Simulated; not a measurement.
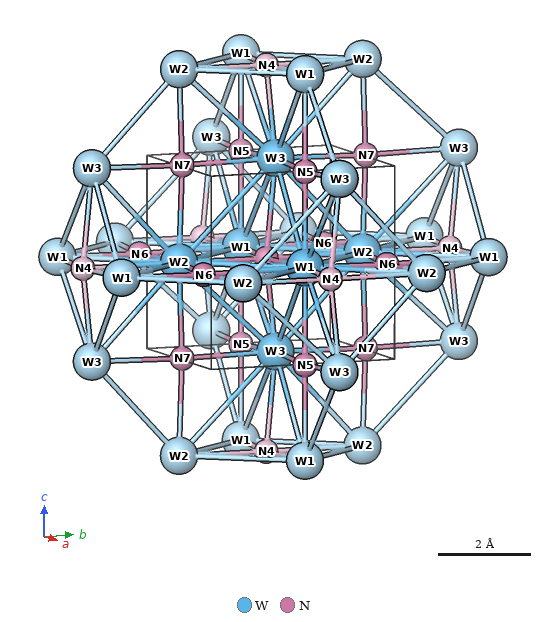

Figure 1. The structure as given in the input (ball-and-stick view of the cell of the calculation, set on other vectors, seen slightly off an axis; neighbours outside the cell are drawn fainter; atoms are numbered from 1 in the order of the input). An atom can appear more than once, as a periodic image.

## W3N4: a changed input and its effect

System: W3N4 (P1, 7 atoms in the cell).
Method of run 1: DFT PBE, scalar-relativistic, plane waves, PAW, no spin polarisation.

The structure derives from an entry of the Crystallography Open Database. Text and figures count atoms from 1; the logs count them from 0 in places.

## Input, run 1
```yaml
crystal:
  lattice:
    - [4.2281827962, -0.0324457881, -0.0075022376]
    - [-0.0324457881, 4.2344443527, 0.0026660012]
    - [-0.0075022376, 0.0026660012, 4.2009798088]
  atoms:
    - { symbol: W, position: [0.5159941117, 0.5006839468, 0.0113083554] }
    - { symbol: W, position: [-0.0063956843, 0.4980918366, 0.4814291794] }
    - { symbol: W, position: [0.521331755, -0.0135062945, 0.4888974179] }
    - { symbol: "N", position: [0.474617485, 0.5033203852, 0.4971917525] }
    - { symbol: "N", position: [0.5119675178, 0.0039481127, 0.0003861868] }
    - { symbol: "N", position: [-0.0345711735, 0.509620697, 0.0200087136] }
    - { symbol: "N", position: [0.0170559883, -0.0021586838, 0.5007783944] }
basis:
  ecutwfc: 420
kpoints:
  mp_grid: { grid: [10, 10, 10] }
hamiltonian:
  xc: pbe
scf:
  occupations: { method: gaussian, width: 0.15 }
output:
  forces: true
  stress: true
  eigenvalues: true
```

Command:
```bash
dft run input.yaml --threads 2 --pin off --max-ram 5120MiB --backend cpu --events-out ev --progress --plain --runs-dir out
```

Hardware: 2 threads of Intel Xeon (Granite Rapids), 32 GiB of memory available, shared host.

## Output, shortened to warnings, some set-up lines, iterations and results (run 1)
```
Basis set: ecut = 420 eV, 1449 PW (Γ), exchange–correlation on 60×60×60 points (8 copies of the dense FFT grid, shifted against one another)
Symmetry: 1 space group operations
k-points: 504 of 1000 (time reversal used)
Initial density: superposition of atomic densities (neutral atoms: chi_scale 0, normalization atom), corrected by the library's trained network
[...]
SCF iter   1: F=—  HF=-32690.609991 eV  |F-HF|=—  |Δ(HF+E_count)|=         —  Δρ=7.59e-3  dr2=3.08e-2  ethr=1.77e-3  ⟨swp⟩=6.2  Hψ=79067  notcnv=0
SCF iter   2: F=—  HF=-32690.608296 eV  |F-HF|=—  |Δ(HF+E_count)|=   1.70e-3  Δρ=2.86e-3  dr2=6.48e-3  ethr=4.96e-5  ⟨swp⟩=3.0  Hψ=42649  notcnv=0
SCF iter   3: F=—  HF=-32690.606590 eV  |F-HF|=—  |Δ(HF+E_count)|=   1.71e-3  Δρ=8.48e-4  dr2=6.30e-4  ethr=1.04e-5  ⟨swp⟩=2.7  Hψ=33986  notcnv=0
SCF iter   4: F=—  HF=-32690.606451 eV  |F-HF|=—  |Δ(HF+E_count)|=   1.39e-4  Δρ=1.84e-4  dr2=2.41e-5  ethr=1.02e-6  ⟨swp⟩=2.0  Hψ=27420  notcnv=0
SCF iter   5: F=—  HF=-32690.606659 eV  |F-HF|=—  |Δ(HF+E_count)|=   2.08e-4  Δρ=4.00e-5  dr2=7.65e-7  ethr=3.89e-8  ⟨swp⟩=2.1  Hψ=29189  notcnv=0
SCF iter   6: F=-32690.606659 eV  HF=-32690.606659 eV  |F-HF|=3.84e-8  |Δ(HF+E_count)|=   2.82e-7  Δρ=1.17e-5  dr2=5.34e-8  ethr=1.61e-10  ⟨swp⟩=10.9  Hψ=93033  notcnv=0
SCF 1 converged in 6 iterations: F = -32690.606659 eV  dr2 = 5.34e-8
SCF converged after 6 iterations
Free energy (F): -32690.606659 eV
Harris-Foulkes:  -32690.606659 eV  (|F-HF|=3.84e-8)
Internal energy: -32690.578365 eV  (E = F + TS)
E sigma→0 (E₀):  -32690.592512 eV
Entropy (-TS):   -0.028294 eV (-4.042 meV/atom)
Fermi energy:    18.666770 eV
--- Per-component energies (eV) ---
  E_band       = -300.539775
  E_kinetic    = 1881.045980
  E_local      = -3036.186147  (includes V_loc(G=0)·N_el)
  E_nonlocal   = 182.565436
  E_hartree    = 1073.013290
  E_xc         = -1041.847905
  E_vxc        = -1022.958695  (∫ρ·V_xc dr)
  E_paw        = -26196.206037  (= ΣΔE_a)
  E_vpaw       = -451.030131  (= ΣTr[D̂ρ^β])
  E_aug_tail   = 0.000229  (compensation charges beyond the density's cutoff)
  E_ewald      = -5552.963211
  E_smearing   = -0.028294  (= −TS)
  E_closure    = 0.000000  (closes the sum)
  Σ components = -32690.606659   (vs F -32690.606659, Δ=0.00e0)
--- Forces (eV/Å), atoms counted from 1 ---
  atom   1  W     -1.31746356     0.33490804    -0.35997589
  atom   2  W     -1.46795774     0.19406602     1.48789333
  atom   3  W      0.69108746     0.05364752     0.14658756
  atom   4  N     -0.28199490    -0.91433653     1.40782343
  atom   5  N     -0.26731144     0.22884581    -0.59533155
  atom   6  N      2.55730687    -0.26755080    -1.95646236
  atom   7  N      0.08631622     0.37039726    -0.13051894
  max |Σ_I F_I| component: 2.27e-5 eV/Å
--- Stress (GPa, compression-positive) ---
        9.996769       2.106696      -0.223759
        2.106695      -4.130950      -0.555481
       -0.223759      -0.555481       9.377918
  P = ⅓ Tr σ = 5.0812 GPa (50.812 kbar)
```

The input of run 2 differs as follows (lines with − go, lines with + come):
```diff
-    - [4.2281827962, -0.0324457881, -0.0075022376]
-    - [-0.0324457881, 4.2344443527, 0.0026660012]
-    - [-0.0075022376, 0.0026660012, 4.2009798088]
+    - [4.1883706269, 0.0099686444, -0.0021301536]
+    - [0.0099686444, 4.1565821281, -0.0109390885]
+    - [-0.0021301536, -0.0109390885, 4.2442237866]
-    - { symbol: W, position: [0.5159941117, 0.5006839468, 0.0113083554] }
-    - { symbol: W, position: [-0.0063956843, 0.4980918366, 0.4814291794] }
-    - { symbol: W, position: [0.521331755, -0.0135062945, 0.4888974179] }
-    - { symbol: "N", position: [0.474617485, 0.5033203852, 0.4971917525] }
-    - { symbol: "N", position: [0.5119675178, 0.0039481127, 0.0003861868] }
-    - { symbol: "N", position: [-0.0345711735, 0.509620697, 0.0200087136] }
-    - { symbol: "N", position: [0.0170559883, -0.0021586838, 0.5007783944] }
+    - { symbol: W, position: [0.4984216704, 0.5105332936, 0.0301646485] }
+    - { symbol: W, position: [-0.0280245355, 0.5332031343, 0.518786972] }
+    - { symbol: W, position: [0.490474021, -0.0177907821, 0.4853868485] }
+    - { symbol: "N", position: [0.4950163448, 0.4785183593, 0.475069248] }
+    - { symbol: "N", position: [0.487302196, -0.0005848877, -0.0003752139] }
+    - { symbol: "N", position: [0.0332712781, 0.5257851235, 0.0099303738] }
+    - { symbol: "N", position: [0.0235390252, -0.029664241, 0.481037123] }
```

What does this change do to the results?

With the same functional and potentials, run 2 lies 69.5 meV per atom higher. The pressure goes from 5.08 to 18.32 GPa. The largest force goes from 3.231 to 4.038 eV/Å. The volume per atom goes from 10.74 to 10.56 Å³. The SCF takes 7 iterations against 6. The plane waves at Γ go from 1449 to 1403.

## Output, shortened to warnings, some set-up lines, iterations and results (run 2)
```
Basis set: ecut = 420 eV, 1403 PW (Γ), exchange–correlation on 60×60×60 points (8 copies of the dense FFT grid, shifted against one another)
Symmetry: 1 space group operations
k-points: 504 of 1000 (time reversal used)
Initial density: superposition of atomic densities (neutral atoms: chi_scale 0, normalization atom), corrected by the library's trained network
[...]
SCF iter   1: F=—  HF=-32690.124787 eV  |F-HF|=—  |Δ(HF+E_count)|=         —  Δρ=9.17e-3  dr2=4.33e-2  ethr=1.77e-3  ⟨swp⟩=6.3  Hψ=79144  notcnv=0
SCF iter   2: F=—  HF=-32690.122770 eV  |F-HF|=—  |Δ(HF+E_count)|=   2.02e-3  Δρ=3.11e-3  dr2=8.26e-3  ethr=6.98e-5  ⟨swp⟩=2.2  Hψ=33180  notcnv=0  defer=1
SCF iter   3: F=—  HF=-32690.120706 eV  |F-HF|=—  |Δ(HF+E_count)|=   2.06e-3  Δρ=9.96e-4  dr2=1.02e-3  ethr=1.33e-5  ⟨swp⟩=2.0  Hψ=32310  notcnv=0  defer=1
SCF iter   4: F=—  HF=-32690.120451 eV  |F-HF|=—  |Δ(HF+E_count)|=   2.55e-4  Δρ=2.06e-4  dr2=3.72e-5  ethr=1.64e-6  ⟨swp⟩=2.0  Hψ=28282  notcnv=0  defer=1
SCF iter   5: F=—  HF=-32690.120370 eV  |F-HF|=—  |Δ(HF+E_count)|=   8.12e-5  Δρ=5.11e-5  dr2=1.69e-6  ethr=6.00e-8  ⟨swp⟩=2.0  Hψ=31970  notcnv=0  defer=1
SCF iter   6: F=—  HF=-32690.120371 eV  |F-HF|=—  |Δ(HF+E_count)|=   5.95e-7  Δρ=1.67e-5  dr2=1.40e-7  ethr=2.72e-9  ⟨swp⟩=2.4  Hψ=33069  notcnv=0  defer=1
SCF iter   7: F=-32690.120371 eV  HF=-32690.120371 eV  |F-HF|=3.00e-9  |Δ(HF+E_count)|=   1.16e-7  Δρ=5.18e-6  dr2=1.79e-8  ethr=1.61e-10  ⟨swp⟩=10.4  Hψ=84418  notcnv=0
SCF 1 converged in 7 iterations: F = -32690.120371 eV  dr2 = 1.79e-8
SCF converged after 7 iterations
Free energy (F): -32690.120371 eV
Harris-Foulkes:  -32690.120371 eV  (|F-HF|=3.00e-9)
Internal energy: -32690.094038 eV  (E = F + TS)
E sigma→0 (E₀):  -32690.107205 eV
Entropy (-TS):   -0.026332 eV (-3.762 meV/atom)
Fermi energy:    18.988298 eV
--- Per-component energies (eV) ---
  E_band       = -278.975533
  E_kinetic    = 1890.153065
  E_local      = -3045.026775  (includes V_loc(G=0)·N_el)
  E_nonlocal   = 184.281713
  E_hartree    = 1085.032449
  E_xc         = -1044.258944
  E_vxc        = -1026.121166  (∫ρ·V_xc dr)
  E_paw        = -26197.388184  (= ΣΔE_a)
  E_vpaw       = -452.326255  (= ΣTr[D̂ρ^β])
  E_aug_tail   = 0.000217  (compensation charges beyond the density's cutoff)
  E_ewald      = -5562.887581
  E_smearing   = -0.026332  (= −TS)
  E_closure    = 0.000000  (closes the sum)
  Σ components = -32690.120371   (vs F -32690.120371, Δ=0.00e0)
--- Forces (eV/Å), atoms counted from 1 ---
  atom   1  W      1.41188486     0.42836043    -3.35788488
  atom   2  W     -0.21809514    -2.50960333     0.26169270
  atom   3  W      1.94826507    -0.46029756     0.24753854
  atom   4  N     -1.59257050    -1.35095255     3.37518113
  atom   5  N      0.69488147     0.87459628    -0.96759245
  atom   6  N     -1.44640519    -0.88706123    -0.20454837
  atom   7  N     -0.79798299     3.90502030     0.64558976
  max |Σ_I F_I| component: 6.23e-5 eV/Å
--- Stress (GPa, compression-positive) ---
       17.637910       4.193470       0.523599
        4.193470      27.614921      -0.999552
        0.523599      -0.999552       9.712512
  P = ⅓ Tr σ = 18.3218 GPa (183.218 kbar)
```

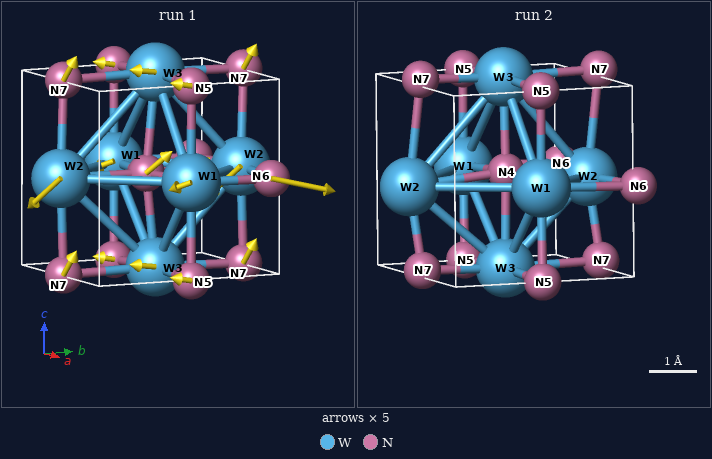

Figure 2. The two input geometries at one scale (ball-and-stick view of the cell of the calculation, set on other vectors, seen slightly off an axis). The yellow arrows on the first give the shifts of the atoms relative to the cell, with their mean removed, magnified 5 times. The largest move relative to the cell is that of N6, 0.30 Å. By element the largest moves are N 0.30 Å, W 0.23 Å. (The mean shift of all atoms is removed.) The drawn cell changes as follows: a 4.201 → 4.244 Å (+1.0 %), b 4.228 → 4.188 Å (−0.9 %), c 4.235 → 4.157 Å (−1.8 %), α 89.1° → 90.3°, β 89.9° → 90.3°, γ 89.8° → 89.9°; the volume changes by −1.8 %. Among the contacts that change: W1–N6 2.329 → 1.951 Å, W2–N7 2.119 → 1.839 Å, W2–N6 1.942 → 2.175 Å, W1–N4 2.166 → 2.359 Å.

## The two runs side by side

```tsv
quantity	run 1	run 2
outcome	converged	converged
free energy per atom (eV)	−4670.0867	−4670.0172
energy per atom, smearing taken to zero (eV)	−4670.0846	−4670.0153
gap on the mesh (eV)	0.00	0.00
pressure (GPa)	5.08	18.32
volume per atom (Å³)	10.74	10.56
largest force (eV/Å)	3.231	4.038
SCF iterations	6	7
irreducible k-points	504	504
plane waves at Γ	1449	1403
wall time (shared host)	27 s	29 s
```

For both runs: Spin–orbit coupling is left out, which matters for W.
